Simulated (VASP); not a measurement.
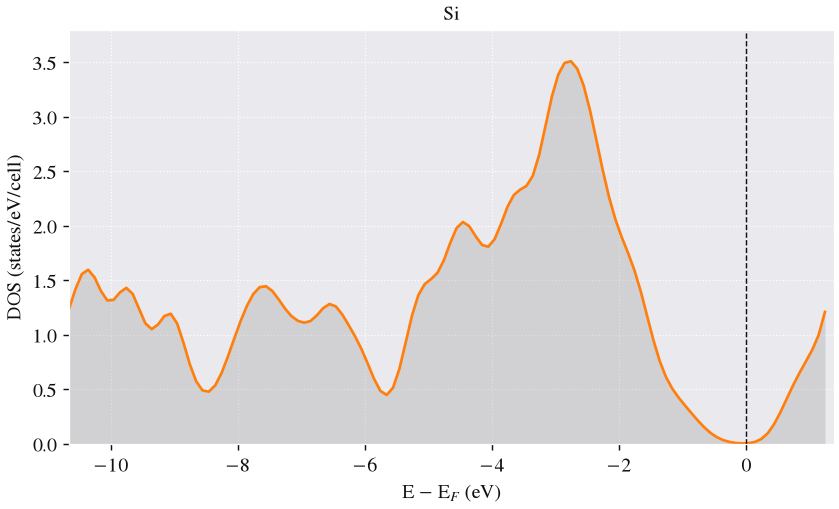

Density of states. Energies are counted from the Fermi level, put mid-gap where there is a gap. The DOS curve is built from the levels of the k mesh with Gaussians 0.55 eV wide, which also blur the band edges; ripples of that width can come from the mesh.

Structure: hexagonal-diamond (lonsdaleite-type) Si, space group P6_3/mmc (No. 194), 4 atoms in the cell; a = 3.831 Å, c = 6.333 Å (hexagonal axes).

Level of theory: TB-mBJ, VASP PAW PBE potentials, release 64 (Si), no spin polarisation, no spin-orbit coupling, 8×8×4 k mesh, 520 eV cutoff, Gaussian smearing of 0.02 eV; code VASP.

Is there a gap at the Fermi level, and how wide?

Answer. There is a gap; over the k points computed it is 1.12 eV (indirect; the smallest direct gap on the k mesh is 1.73 eV).

Where is the tallest peak of the filled states in the window?

Answer. Within the window shown, the tallest peak of the filled states lies 2.2 eV under the valence-band top, at about 3.5 states per eV and cell.

The PAW data sets were made with another functional. This is a model potential built to give gaps, with no total energy. This isn't the form of Si at room conditions, which is diamond.

The TB-mBJ band structure behind this (4 atoms in its input) took 2.8 min of wall time on one MPI rank of Intel Xeon Platinum 8259CL (Skylake/Cascade Lake). Command: `mpirun -np 1 vasp_std > vasp.out`. The host was shared with other jobs.
